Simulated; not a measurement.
## Electronic structure of Co$_{3}$Si in real space

```xyz
8
Lattice="4.9765 0.0000 0.0000 -2.4882 4.3097 0.0000 0.0000 0.0000 3.9728" Properties=species:S:1:pos:R:3 pbc="T T T"
Co    0.0000    1.4435    2.9796
Co    1.2381    3.5880    2.9796
Co   -1.2381    3.5880    2.9796
Co    2.4882    2.8662    0.9932
Co    1.2501    0.7218    0.9932
Co    3.7264    0.7218    0.9932
Si    2.4883    1.4366    2.9796
Si    0.0000    2.8732    0.9932
```

Space group P6₃/mmc; a structure from a database of computed crystals, not necessarily the ambient phase; spin-polarised.

All numbers below come from DFT PBE, scalar-relativistic, plane waves, PAW.

In a PAW calculation such maps are meaningful between the atoms, not at the nuclei.

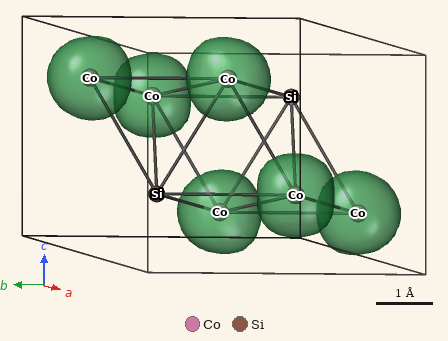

Figure 1. Isosurface of the spin density (up minus down) at +0.1 e/Å³ (green), seen at an oblique angle. Sticks mark near contacts.

Q: Which atoms carry the moments, and with what signs?

A: The spin density sits on Co: +1.0 μB (×6) in one cell of 8 atoms, with smaller moments on other sites: Si (up to −0.07 μB): parallel moments (a ferromagnetic arrangement) in this solution. The cell of the calculation (8 atoms) carries 5.7 μB of net spin moment.

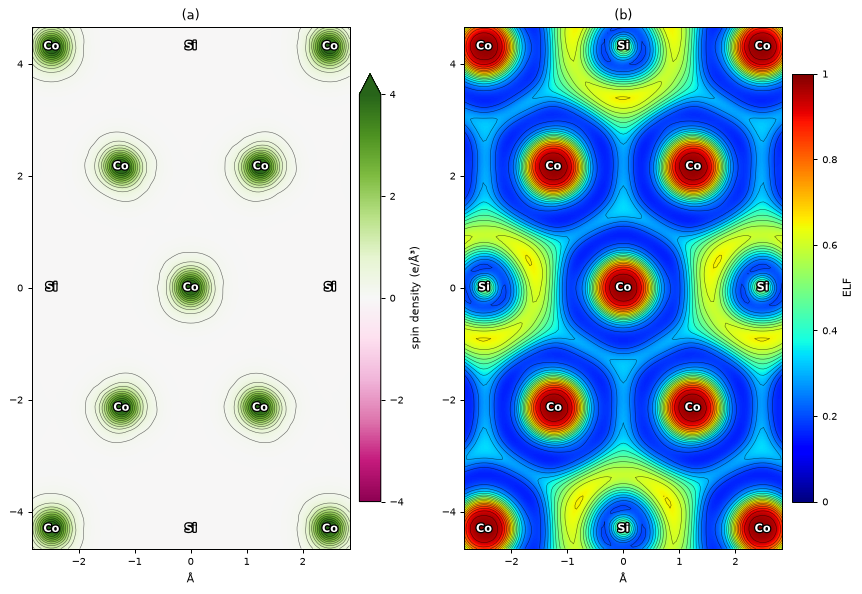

Figure 2. (a) magnetisation density (up minus down); (b) ELF on the (001) plane of the conventional cell.

Q: What does the map show?

A: The plane passes through Co and Si nuclei. Co–Co (2.48 Å): the ELF is about 0.30 at the midpoint: no shared electron pair shows on this line. Co–Si (2.49 Å): the ELF peaks at about 0.60 in the valence shell of Si, 0.9 Å from its nucleus, and is about 0.40 at the midpoint. Co–Co (2.50 Å): the ELF is about 0.30 at the midpoint: no localised pair shows between them. The features right at Co lie inside the PAW spheres, where the map follows smoothed inner orbitals and isn't to be read closely.

Q: Does the calculation make it a metal, or give it a gap?

A: It has no gap at the Fermi level at this level of theory.

A run of the PBE single point behind this (8 atoms in its input) took 82 s of wall time on 2 threads of Intel Xeon at 2.7 GHz, with a peak memory of 1.2 GiB. Command: `dft run input.yaml --threads 2 --pin off --max-ram 5120MiB --backend cpu --events-out ev --progress --plain --runs-dir out`. The host was shared, so the time is rough. The program was a development build.
